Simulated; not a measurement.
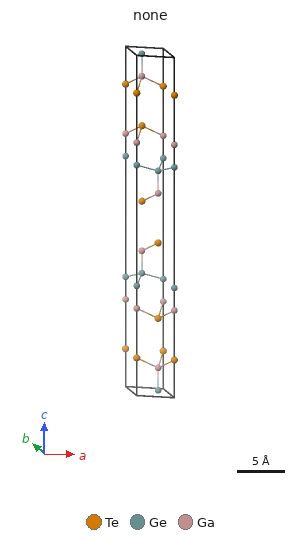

A crystal of GaGeTe (set up in R-3m), relaxed (cell and atoms) with several dispersion corrections. The picture shows the result with none. Style: ball-and-stick. Shown: the conventional cell (3 times the calculation's cell), slightly off an axis. Lengths and directions refer to the drawn axes.

Computed with an electronic-structure code: PBE, built-in PAW. Settings: plane-wave cutoff 420 eV; k-point mesh 8 × 8 × 8; occupations fermi-dirac; smearing width 0.05 eV; no spin polarisation; cell and atoms relaxed; force threshold 0.01 eV/Å.

| dispersion correction | volume (Å³/atom) | a (Å) | c (Å) |
| --- | --- | --- | --- |
| none | 30.528 | 4.120 | 37.374 |
| D3(BJ)-ATM | 27.740 | 4.074 | 34.746 |
| D3(BJ) | 27.572 | 4.069 | 34.611 |
| D4 | ? | ? | ? |

Q: One row is withheld. What does the calculation give there?

A: With D4 the volume is the smallest of the series, below D3(BJ) (27.572). The calculation gives 27.286 Å³/atom (a = 4.059 Å, c = 34.419 Å). In order of volume: D4 < D3(BJ) < D3(BJ)-ATM < none; the spread is 11.9 %.

Whether another phase lies lower wasn't checked.

Timing: 4 timed runs behind this (inputs of 6 atoms) took 94 s to 2.4 min of wall time each, on 2 threads of Arm Neoverse V2. Among them: PBE+D3(BJ) cell relaxation, 94 s; PBE+D4 cell relaxation, 1.8 min; PBE cell relaxation, 2.4 min. The times give a sense of scale, and aren't a controlled comparison. The hosts were shared, so the times are rough. The program was a development build.
